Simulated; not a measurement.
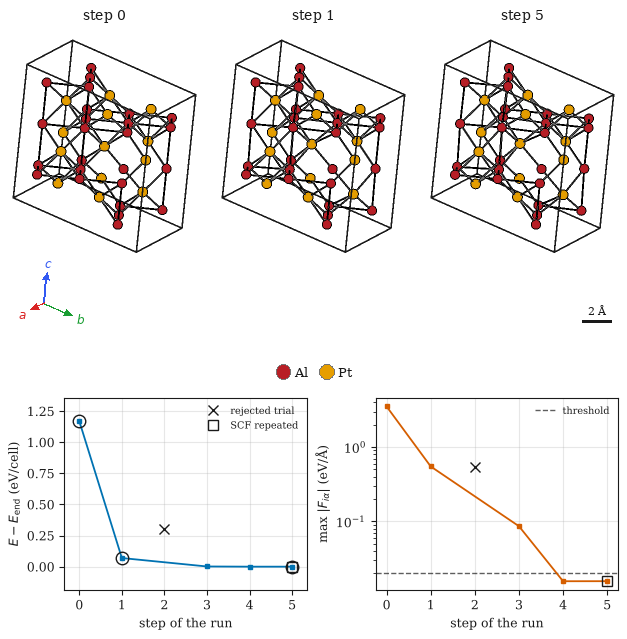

Frames of a relaxation of a defect cell of composition Al$_{25}$Pt$_{13}$ (started half-way along a vacancy jump, in the symmetry of that start), marked on the history of the run. Style: ball-and-stick. Shown: the cell of the calculation (origin shifted), slightly off an axis.

These are results of an electronic-structure code, DFT PBE, scalar-relativistic, plane waves, PAW, not measurements. Set-up: plane-wave cutoff 420 eV; k-point mesh 3 × 3 × 3; occupations gaussian; smearing width 0.1 eV; no spin polarisation; atoms relaxed in a fixed cell; force threshold 0.02 eV/Å; at most 60 steps.

Q: Describe the path.

A: The energy falls by 1.171 eV per cell of the calculation in 3 accepted moves (5 points after the start). Largest force component: 3.5 eV/Å at the start, 0.016 eV/Å at the end. The line search rejected the trial step at point 2 of the run, counted from 0. 1 step only repeated the SCF at the same geometry. The largest moves, 0.26 Å, are those of Pt atoms. By element the largest moves are Pt 0.26 Å, Al 0.14 Å. The lattice vectors keep their values. Near-neighbour distances that change, for instance: Al–Pt 2.102 → 2.362 Å, Al–Al 2.973 → 3.128 Å, Al–Al 2.973 → 3.072 Å, Al–Pt 2.575 → 2.498 Å. From step 0 to 1: Pt atoms move most (0.20 Å), energy −1.101 eV per cell of the calculation. From step 1 to 5: Pt atoms move most (0.07 Å), energy −69.5 meV per cell of the calculation.

```json
{"step": "0", "E − E(0), meV/atom": "0.00", "largest force component, eV/Å": "3.5104", "note": ""}
{"step": "1", "E − E(0), meV/atom": "-28.98", "largest force component, eV/Å": "0.5486", "note": ""}
{"step": "2", "E − E(0), meV/atom": "-22.81", "largest force component, eV/Å": "0.5412", "note": "rejected"}
{"step": "3", "E − E(0), meV/atom": "-30.77", "largest force component, eV/Å": "0.0862", "note": ""}
{"step": "4", "E − E(0), meV/atom": "-30.81", "largest force component, eV/Å": "0.0157", "note": ""}
{"step": "5", "E − E(0), meV/atom": "-30.81", "largest force component, eV/Å": "0.0157", "note": "same geometry, SCF repeated"}
```

Time and hardware: the PBE relaxation behind this (38 atoms in its input) took 5.2 min (wall time) on 4 threads of Intel Xeon at 2.3 GHz, with a peak memory of 2 GiB. The command was `dft run input.yaml --threads 4 --pin off --max-ram 2560MiB --backend cpu --events-out ev --progress --plain --runs-dir out`. The host was shared with other jobs. The program was a development build.
